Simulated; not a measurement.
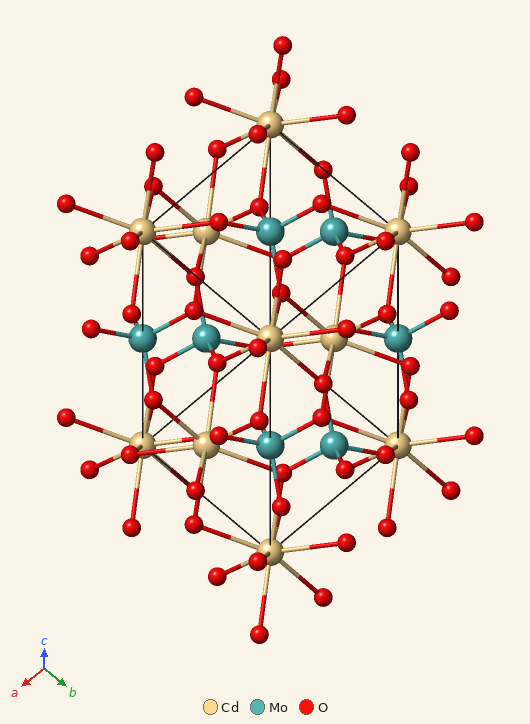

Structure drawing (ball-and-stick), viewed along [111]. The conventional unit cell is outlined; an atom on or near a face, edge or corner is repeated at each equivalent position. A few atoms beyond the faces are included.

The lattice constants are a = 5.14 Å, b = 5.14 Å, c = 11.11 Å, α = 90.00°, β = 90.00°, γ = 90.00°.

The composition is CdMoO4.

State the lattice type.

Body-centred tetragonal.

What is O bonded to?

Two Cd and one Mo (about 2.4 Å to Cd, 1.8 Å to Mo).

How many neighbours does Mo have, and of what kind?

Each Mo has four O in a tetrahedral arrangement at about 1.8 Å.

What extended units do the bonds make?

The bonds build a three-dimensional framework.

It derives from a structure as deposited in the Crystallography Open Database. Earlier steps of the study may have refined or changed the cell and positions. An electronic-structure calculation with the program was run on it.

Timing: the HSE06 single point behind this (12 atoms in its input) needed 4.4 min (wall time) on 4 threads of Arm Neoverse V1, with a peak memory of 3.3 GiB. The host was shared, and the program was a development build.
